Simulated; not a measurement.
```yaml
crystal:
  lattice:
    - [3.64241, 0.00000, 0.00000]
    - [0.00000, 7.27156, 0.00000]
    - [0.00000, 0.00000, 8.44788]
  atoms:
    - { symbol: Cl, position: [0.00000, 0.00000, 0.30667] }
    - { symbol: Cl, position: [0.00000, 0.50000, 0.30679] }
    - { symbol: Cl, position: [0.50000, 0.74031, 0.69104] }
    - { symbol: Cl, position: [0.50000, 0.25969, 0.69104] }
    - { symbol: Gd, position: [0.00000, 0.00000, 0.84756] }
    - { symbol: Sc, position: [0.00000, 0.50000, 0.88747] }
    - { symbol: Sc, position: [0.50000, 0.75148, 0.12542] }
    - { symbol: Sc, position: [0.50000, 0.24852, 0.12542] }
    - { symbol: O, position: [0.50000, 0.00000, 0.00531] }
    - { symbol: O, position: [0.50000, 0.50000, 0.00362] }
    - { symbol: O, position: [0.00000, 0.74438, 0.00484] }
    - { symbol: O, position: [0.00000, 0.25562, 0.00484] }
```

Space group Pmm2; spin-polarised.

All numbers below come from DFT PBE, scalar-relativistic, plane waves, PAW.

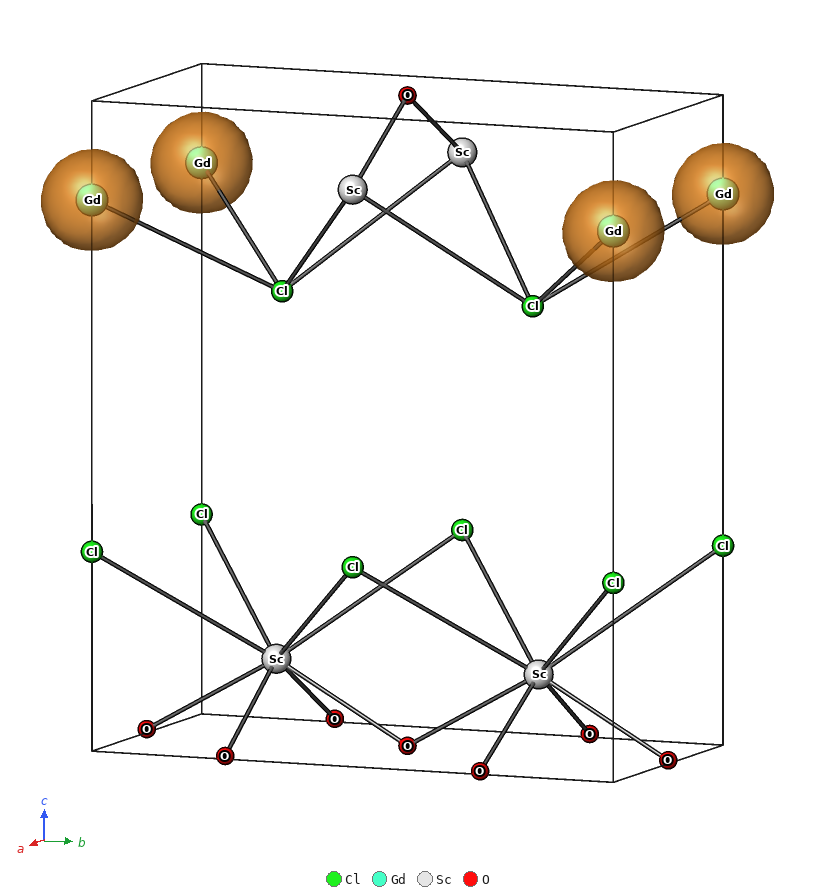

GdSc₃Cl₄O₄. Isosurfaces of the spin density at +1.5 (orange) and −1.5 e/Å³ (purple), seen slightly off an axis. Sticks mark near contacts.

The density is the valence pseudo-density of a PAW calculation; it isn't the true density close to the nuclei.

**Where is the spin, and how is it ordered?**

The largest spin moments sit on Gd: +6.8 μB in one cell of 12 atoms: parallel main moments, as the calculation's own cell holds one site of this kind. The cell of the calculation (12 atoms) carries 7.0 μB of net spin moment. Only one sign reaches the isovalue.

The PBE cell relaxation behind this (12 atoms in its input) needed 3.4 min on 8 threads of Arm Neoverse V2, with a peak memory of 1.4 GiB. Command: `dft run input.yaml --threads 8 --pin off --max-ram 14336MiB --backend cpu --events-out ev --progress --plain --runs-dir out`. The host was shared, and the program was a development build.
